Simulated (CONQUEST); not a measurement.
# Energy of Ge along an even scaling of the cell

System: Ge (4 atoms in the cell).
Method: Kohn-Sham DFT of a periodic cell, PBEsol, PseudoDojo NC PBEsol, no spin polarisation (CONQUEST 1.3).

The 7 runs differ only in the geometry, by an even scaling of the cell at fixed fractional positions. The structure derives from an entry of the Crystallography Open Database.

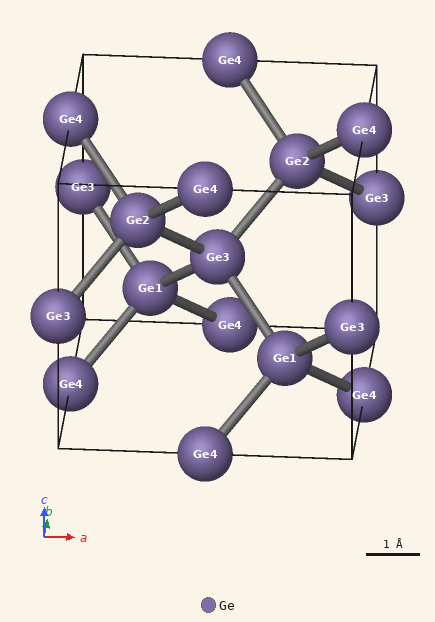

Figure 1. The structure of run 4 (ball-and-stick view of the cell 2 times as large as that of the calculation, set on its symmetry axes, seen at an oblique angle; atoms are numbered from 1 in the order of the input).

## Input of run 4
```
IO.Title Ge
IO.Coordinates coords.dat
IO.FractionalAtomicCoords T
IO.Iprint 2
IO.Iprint_init 1
General.NumberOfSpecies 1
General.PseudopotentialType hamann
AtomMove.TypeOfRun static
AtomMove.FullStress T
Grid.PointsAlongX 40
Grid.PointsAlongY 40
Grid.PointsAlongZ 60
DM.SolutionMethod diagon
Diag.MPMesh T
Diag.GammaCentred T
Diag.MPMeshX 7
Diag.MPMeshY 7
Diag.MPMeshZ 5
Diag.kT 0.00183747
minE.SCTolerance 1e-6
SC.MaxIters 100
IO.AtomChargeOutput T
%block ChemicalSpeciesLabel
1 72.610 Ge
%endblock
```

Command:
```bash
Conquest
```

Lattice vectors (Å) and fractional positions of run 4:
```
   4.000683    0.000000    0.000000
   0.000000    4.000683    0.000000
   0.000000    0.000000    5.657820
Ge  0.000000  0.500000  0.250000
Ge  0.500000  0.000000  0.750000
Ge  0.000000  0.000000  0.500000
Ge  0.500000  0.500000  0.000000
```

Run 2 has the same physical settings and fractional positions; its lattice vectors (Å) are:
```
   3.946613    0.000000    0.000000
   0.000000    3.946613    0.000000
   0.000000    0.000000    5.581354
```

## Results, with one run withheld

```csv
run,volume per atom (Å³),"free energy per atom, from the lowest run given (meV)",pressure (GPa),gap on the mesh (eV)
1,21.281,31.90,6.39,0.37
2,21.733,?,?,?
3,22.186,6.66,2.59,0.17
4,22.639,1.37,1.19,0.00
5,23.092,0.00,−0.19,0.00
6,23.545,2.28,−1.62,0.00
7,23.997,8.79,−2.79,0.00
```

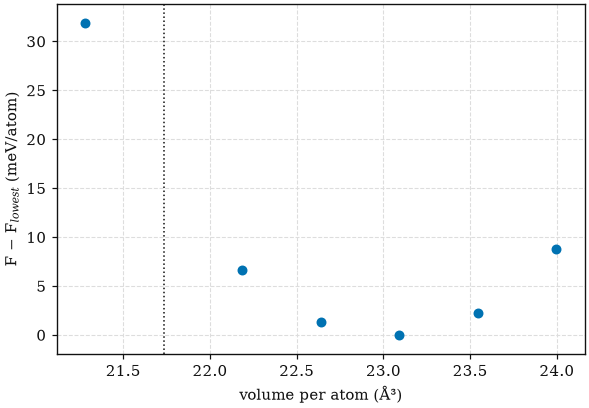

Figure 2. Free energy per atom of the runs given; the dotted line marks run 2.

Fit the runs given and predict run 2.

A cubic polynomial in V^(−2/3) (the Birch–Murnaghan form), fitted to the 6 runs given, misses them by at most 0.21 meV per atom. With x = V^(−2/3) − 0.12451 Å⁻², it reads F = 0.46679 + 1372.5 x + 7.4525e+05 x² − 3.7791e+06 x³ (meV per atom). At run 2 it gives 16.91 meV per atom, and the run itself gives 16.32. The slope of the fit gives a pressure −dF/dV of 4.42 GPa there, and the run prints 4.35 GPa. The two needn't agree exactly: the fit is approximate, and the printed stress carries an error of its own. The fit has its minimum at 23.014 Å³ per atom, where V d²F/dV² gives 71.4 GPa: the bulk modulus at this level, since symmetry fixes the shape and the positions. The gap on the mesh lies between 0.00 eV (run 4) and 0.37 eV (run 1); run 2 has 0.33 eV. These are gaps of this functional on this mesh, which can miss the band edges; they aren't the measured gap.

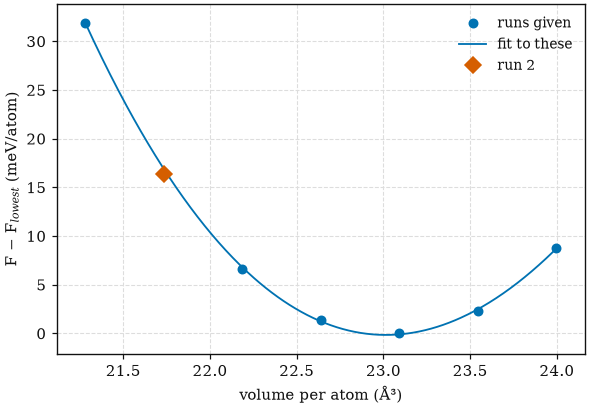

Figure 3. The fit and the withheld run.

## Some lines of the output (run 2)
```
[...]
          DFT Total Energy                 :      -356.748657256610102 Ha
          Free Energy (E-TS)               :      -356.752609130580140 Ha
          DFT Total Energy                 :      -356.750461587042423 Ha
          Free Energy (E-TS)               :      -356.750803490373301 Ha
          DFT Total Energy                 :      -356.750768312385446 Ha
          Free Energy (E-TS)               :      -356.750798038189771 Ha
          DFT Total Energy                 :      -356.750770497554925 Ha
          Free Energy (E-TS)               :      -356.750797442466080 Ha
          DFT Total Energy                 :      -356.750770392634934 Ha
          Free Energy (E-TS)               :      -356.750797620571234 Ha
          DFT Total Energy                 :      -356.750770564475943 Ha
      | Free Energy as E-TS      =      -356.750797620571234 Ha
      |* DFT total energy        =      -356.750770564475943 Ha
    force: Average pressure:      4.35335810 GPa
```

Notes: With a small basis of atomic orbitals these values can differ much from converged plane-wave results.

Cost: 7 timed runs behind this (PBEsol equation of state) took 53 to 59 s of wall time each (median 54 s), on one thread of AMD EPYC 7R13 (Zen 3). The hosts were shared, so the times are rough.
